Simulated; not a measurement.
## Electronic structure of RbPbCl$_{3}$ in real space

```cif
data_structure
_symmetry_space_group_name_H-M 'P 1'
_symmetry_Int_Tables_number 1
_cell_length_a 5.6410
_cell_length_b 5.6410
_cell_length_c 5.6410
_cell_angle_alpha 90.000
_cell_angle_beta 90.000
_cell_angle_gamma 90.000
_cell_volume 179.50
loop_
_atom_site_label
_atom_site_type_symbol
_atom_site_fract_x
_atom_site_fract_y
_atom_site_fract_z
_atom_site_occupancy
Rb1 Rb 0.50000 0.50000 0.50000 1
Pb1 Pb 0.00000 0.00000 0.00355 1
Cl1 Cl 0.00000 0.00000 0.50000 1
Cl2 Cl 0.50000 0.00000 0.00000 1
Cl3 Cl 0.00000 0.50000 0.00000 1
```

Space group P4mm; a structure from a database of computed crystals, not necessarily the ambient phase; changed on purpose from its base cell (atom 2 (Pb) moved -0.020 A towards its neighbour atom 3 (Cl) at 2.820 A).

All numbers below come from DFT PBE+D3(BJ), scalar-relativistic, plane waves, PAW.

The density is the valence pseudo-density of a PAW calculation; it isn't the true density close to the nuclei.

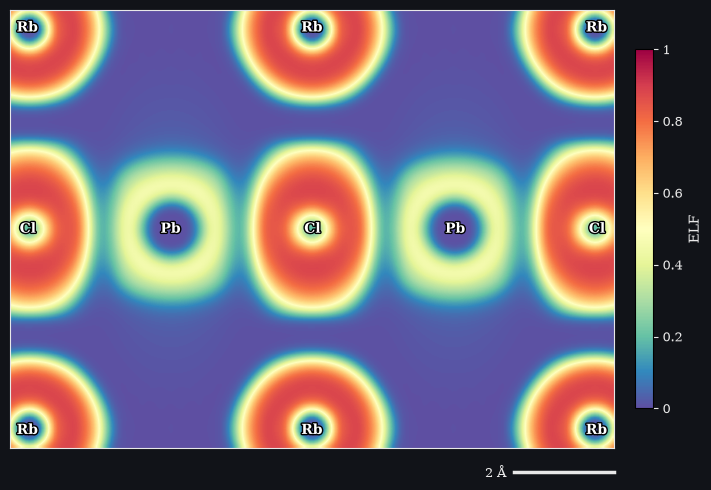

Figure 1. Electron localisation function on the (11̄0) plane of the conventional cell.

**What do the fields say about this system?**

The plane passes through Rb, Pb and Cl nuclei.
Pb–Cl (2.80 Å): the ELF peaks at about 0.85 in the valence shell of Cl, 0.8 Å from its nucleus, and drops to about 0.20 between the two atoms.
Rb–Cl (3.99 Å): the ELF is about 0 at the midpoint (a closed-shell, largely ionic contact).
Pb–Cl (2.84 Å): the ELF peaks at about 0.85 in the valence shell of Cl, 0.7 Å from its nucleus, and drops to about 0.20 between the two atoms.
The features right at Rb lie inside the PAW spheres, where the map follows smoothed inner orbitals and isn't to be read closely.

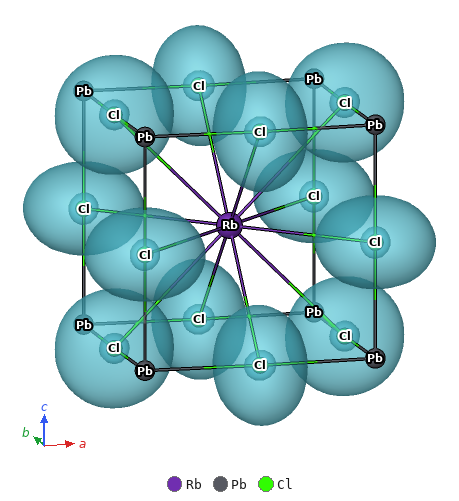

Figure 2. Isosurface of the ELF at 0.65 (cyan), seen slightly off an axis. Only the valence region is drawn (cores and ρ < 0.01 e/Å³ removed). Sticks mark near contacts.

**Identify the bonds, lone pairs and shells in this picture.**

At this value the surface marks out three regions wrapped around Cl (the valence shell of each), counted in one cell of 5 atoms. Any copies at cell faces, edges or corners count once.

**Does the calculation give a band gap?**

It is gapped, with a Kohn–Sham gap of 2.0 eV on the k-point mesh (the band edges may lie off the mesh, which would make the gap smaller).

Timing: the PBE+D3(BJ) single point behind this (5 atoms in its input) needed 50 s (wall time) on one thread of Intel Xeon at 2.5 GHz (Skylake/Cascade Lake), with a peak memory of 0.46 GiB. The command was `dft run input.yaml --threads 1 --pin off --max-ram 2560MiB --backend cpu --events-out ev --progress --plain --runs-dir out`. The host was shared with other jobs. The program was a development build.
